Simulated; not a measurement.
**CsGeBr3: density, localisation and related maps**

Input

```
crystal:
  lattice:
    - [4.0969537366, -3.9786243149, 0.0084803527]
    - [4.0969537366, 3.9786243149, 0.0084803527]
    - [-0.2453369342, 0.0, 5.7056266142]
  atoms:
    - { symbol: Cs, position: [0.8946429213, 0.8946429213, 0.6039306486] }
    - { symbol: Ge, position: [0.3683591934, 0.3683591934, 0.1302218457] }
    - { symbol: Br, position: [0.3987158261, 0.3987158261, 0.5732005144] }
    - { symbol: Br, position: [0.398700736, 0.9253813233, 0.0998734957] }
    - { symbol: Br, position: [0.9253813233, 0.398700736, 0.0998734957] }
kpoints:
  mp_grid: { grid: [2, 2, 2] }
hamiltonian:
  xc: hse06
scf:
  occupations: { method: fixed }
  n_extra_bands: 5
output:
  forces: true
  stress: true
  eigenvalues: true
  write_density: true
  write_potential: true
  elf: true
  volumetric_format: npy
```

Launched as:

```sh
dft run input.yaml --threads 4 --pin off --max-ram 4608MiB --backend cpu --events-out ev --progress --plain --runs-dir out
```

Below, planes, directions and counts refer to the conventional cell (a = 7.96 Å, b = 7.96 Å, c = 10.18 Å, α = 90.00°, β = 90.00°, γ = 120.00°).

Space group R3m; a structure from a database of computed crystals, not necessarily the ambient phase; started from the database structure prototype, which need not be the ambient phase; not relaxed (largest force 0.5 eV/Å).

The calculation used an electronic-structure code, DFT, HSE06, plane waves, PAW.

Core electrons are frozen (PAW), and the valence fields are smoothed inside the atomic spheres.

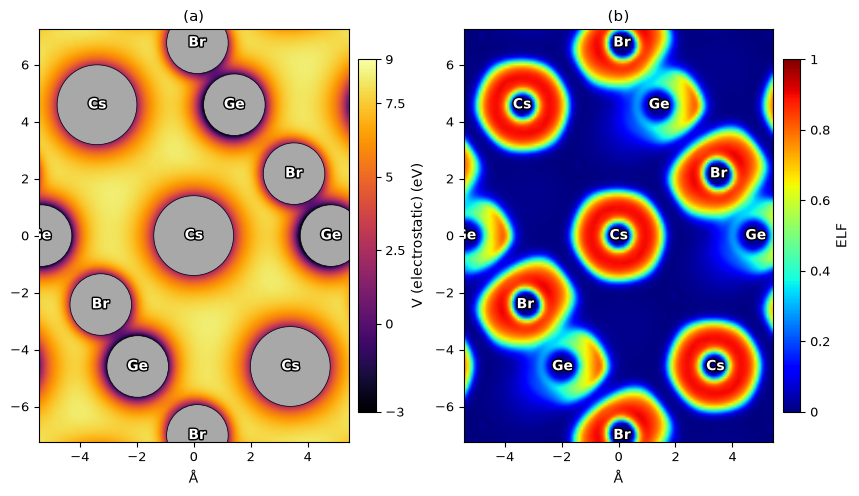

Figure 1. (a) electrostatic potential (local pseudopotential plus Hartree) felt by an electron; (b) electron localisation function on the (110) plane of the conventional cell. Grey discs cover the atomic cores in the potential map.

Interpret the plot.

The section cuts through Cs, Ge and Br sites.
Ge–Br (2.53 Å): the ELF is about 0.60 at the midpoint.
Cs–Br (4.06 Å): the ELF is about 0 at the midpoint: a largely ionic contact.
Cs–Br (4.14 Å): the ELF is about 0 at the midpoint: a closed-shell, largely ionic contact.
The features right at Cs lie inside the PAW spheres, where the map follows smoothed inner orbitals and isn't to be read closely.
Outside the cores the potential energy rises away from the atoms and is highest about 2.1 Å from the nearest atoms; its zero is arbitrary.

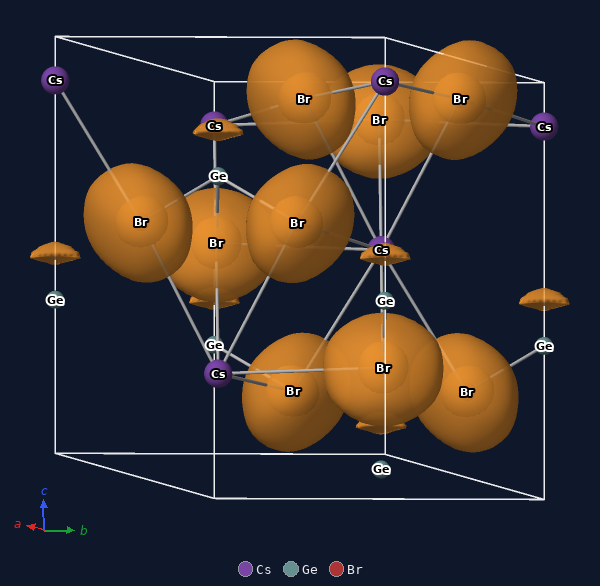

Figure 2. Isosurface of the ELF at 0.7 (orange), seen at an oblique angle. Only the valence region is drawn (cores and ρ < 0.01 e/Å³ removed). Sticks mark near contacts.

Identify the bonds, lone pairs and shells in this picture.

At this value the surface marks out three lobes on Ge, pointing away from the bonds (lone pairs) and nine regions wrapped around Br (the valence shell of each), counted in one cell of 15 atoms. Any copies at cell faces, edges or corners count once. Along the contacts the grid gives the following. Cs–Br (3.98 Å): the ELF is about 0 at the midpoint: a largely ionic contact.

Does the calculation make it a metal, or give it a gap?

It is gapped, with a Kohn–Sham gap of 2.1 eV on the k-point mesh (the band edges may lie off the mesh, which would make the gap smaller).

The HSE06 single point behind this (5 atoms in its input) took 10 s of wall time on 4 threads of Intel Xeon 6975P-C (Granite Rapids), with a peak memory of 0.98 GiB. The host was shared, so the time is rough. The program was a development build.
